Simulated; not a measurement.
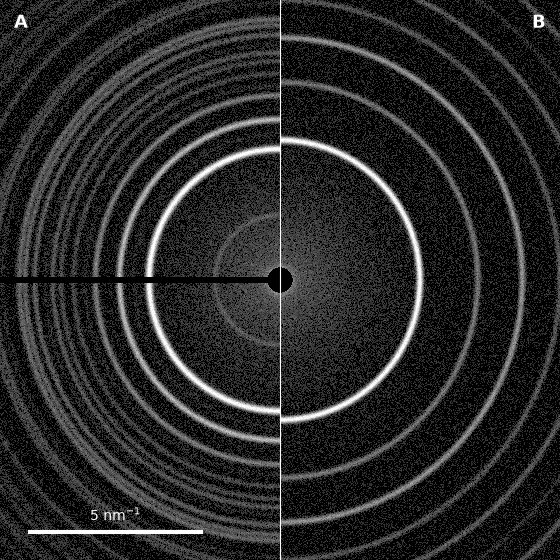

Simulated electron diffraction rings at 200 kV (λ = 0.0251 Å), scale in nm⁻¹ (radius = 1/d), for a fine-grained powder without texture. Kinematic intensities with B = 1.0 Å² for all atoms, without multiple scattering; brightness goes as intensity to the power 0.4, clipped at the top, with counting noise. Reflections closer than the ring width show as one ring. The left and right halves show two different samples, each scaled to its strongest ring.

Structure 1:
```cif
data_structure
_symmetry_space_group_name_H-M 'Fmmm'
_symmetry_Int_Tables_number 69
_cell_length_a 3.1989
_cell_length_b 5.3419
_cell_length_c 10.7798
_cell_angle_alpha 90.000
_cell_angle_beta 90.000
_cell_angle_gamma 90.000
_cell_volume 184.21
loop_
_atom_site_label
_atom_site_type_symbol
_atom_site_symmetry_multiplicity
_atom_site_Wyckoff_symbol
_atom_site_fract_x
_atom_site_fract_y
_atom_site_fract_z
_atom_site_occupancy
Hf1 Hf 8 i 0.00000 0.00000 0.13578 1
```

Structure 2:
Space group Im-3m (No. 229). a = 3.538 Å, b = 3.538 Å, c = 3.538 Å, α = 90.00°, β = 90.00°, γ = 90.00°
```tsv
atom	site	symmetry	x	y	z
Hf	2a	m-3m	0.0000	0.0000	0.0000
```

Origins: 1, the geometry relaxed with DFT PBE, scalar-relativistic, plane waves, PAW; the starting structure was generated, so it need not be a known form of this composition; 2, the geometry relaxed with DFT r2SCAN, scalar-relativistic, plane waves, PAW.

Q: Which structure gives which half?

A: Half A is structure 1 (Hf): 002 at 1.86 nm⁻¹ (d = 5.39 Å), 004 + 020 + 111 at 3.74 nm⁻¹ (d = 2.69 + 2.67 + 2.66 Å), 113 at 4.58 nm⁻¹ (d = 2.18 Å), 024 at 5.27 nm⁻¹ (d = 1.897 Å).
Half B is structure 2 (Hf): 110 at 4.00 nm⁻¹ (d = 2.50 Å), 200 at 5.65 nm⁻¹ (d = 1.769 Å), 211 at 6.92 nm⁻¹ (d = 1.444 Å).

Wall-clock times: r2SCAN cell relaxation, 17 s; PBE cell relaxation (2 atoms), 6.9 min. They ran on one thread (processor not recorded). The times give a sense of scale, and aren't a controlled comparison. The program was a development build.
